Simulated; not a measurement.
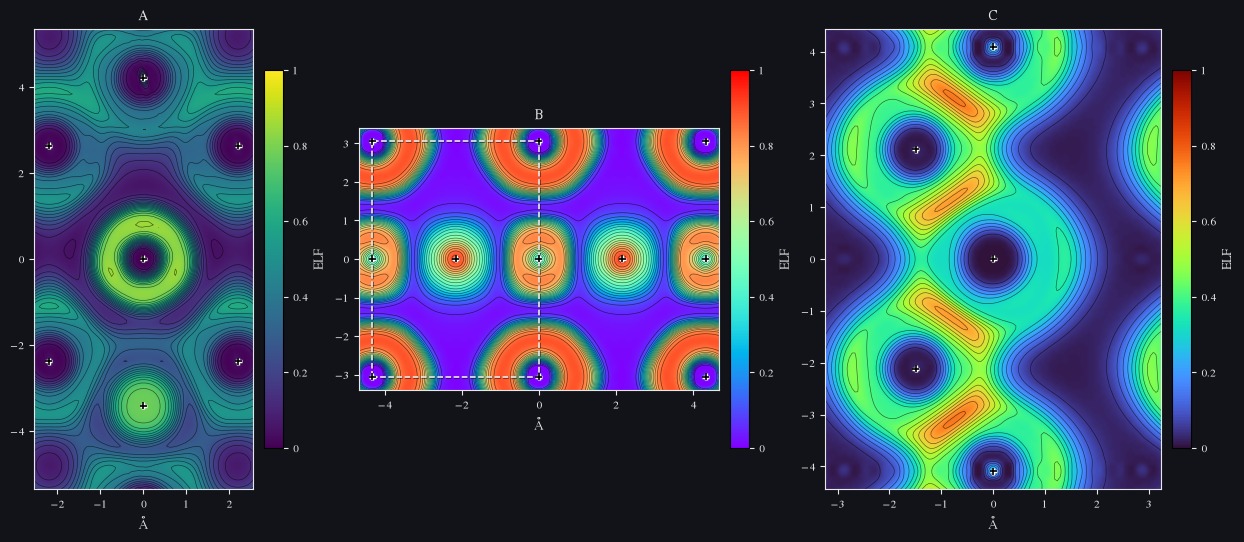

The ELF of 3 systems, each on a plane through atoms (crosses mark nuclei in the plane).

The calculation used DFT PBEsol, scalar-relativistic, plane waves, PAW.

System 1: LaGe3Rh, the (010) plane of the conventional cell. Space group I4mm; a cell that goes back to a database of computed crystals (as listed there, or changed since), not necessarily the ambient phase; computed without spin polarisation.

```xyz
10
Lattice="4.3981 0.0000 0.0000 0.0000 4.3981 0.0000 0.0000 0.0000 10.0212" Properties=species:S:1:pos:R:3 pbc="T T T"
La    0.0000    0.0000    5.8073
La    2.1990    2.1990    0.7967
Ge    2.1990    0.0000    3.4264
Ge    0.0000    2.1990    8.4370
Ge    0.0000    2.1990    3.4264
Ge    2.1990    0.0000    8.4370
Ge    0.0000    0.0000    0.0001
Ge    2.1990    2.1990    5.0107
Rh    0.0000    0.0000    2.3897
Rh    2.1990    2.1990    7.4003
```

System 2: SnGe7, the (101) plane of the conventional cell. Space group P-43m; a generated structure, not necessarily the stable one.

```xyz
8
Lattice="5.7907 0.0000 0.0000 0.0000 5.7907 0.0000 0.0000 0.0000 5.7907" Properties=species:S:1:pos:R:3 pbc="T T T"
Sn    2.8954    2.8954    2.8954
Ge    0.0000    0.0000    2.8954
Ge    0.0000    2.8954    0.0000
Ge    2.8954    0.0000    0.0000
Ge    4.3922    4.3922    4.3922
Ge    1.3985    1.3985    4.3922
Ge    1.3985    4.3922    1.3985
Ge    4.3922    1.3985    1.3985
```

System 3: CsCdF3, the (11̄0) plane of the conventional cell. Space group Pm-3m; a structure from a database of computed crystals, not necessarily the ambient phase; changed on purpose from its base cell (volume × 0.91); computed pressure about 7 GPa in this cell.

> Match each panel to its system.

Panel A is system 1, LaGe3Rh: the plane holds La, Ge and Rh. Ge–Ge (2.71 Å): the ELF reaches about 0.55 near the midpoint. Panel B is system 3, CsCdF3: the plane holds Cs, Cd and F. Cd–F (2.16 Å): the ELF peaks at about 0.80 in the valence shell of F, 0.6 Å from its nucleus, and drops to about 0.10 between the two atoms (no shared electron pair shows on this line). Panel C is system 2, SnGe7: the plane holds Sn and Ge. Ge–Ge (2.48 Å): the ELF peaks at about 0.75 between the atoms.

Wall-clock times: PBEsol single point (5 atoms), 3.1 s; PBEsol cell relaxation (2 runs, 5 to 8 atoms), 87 s to 8.8 min each. They ran on 2 threads of Intel Xeon at 2.5 GHz (Skylake/Cascade Lake). Launch command: `dft run input.yaml --threads 2 --pin off --max-ram 5120MiB --backend cpu --events-out ev --progress --plain --runs-dir out`. This isn't a like-for-like benchmark. The hosts were shared, and the program was a development build.
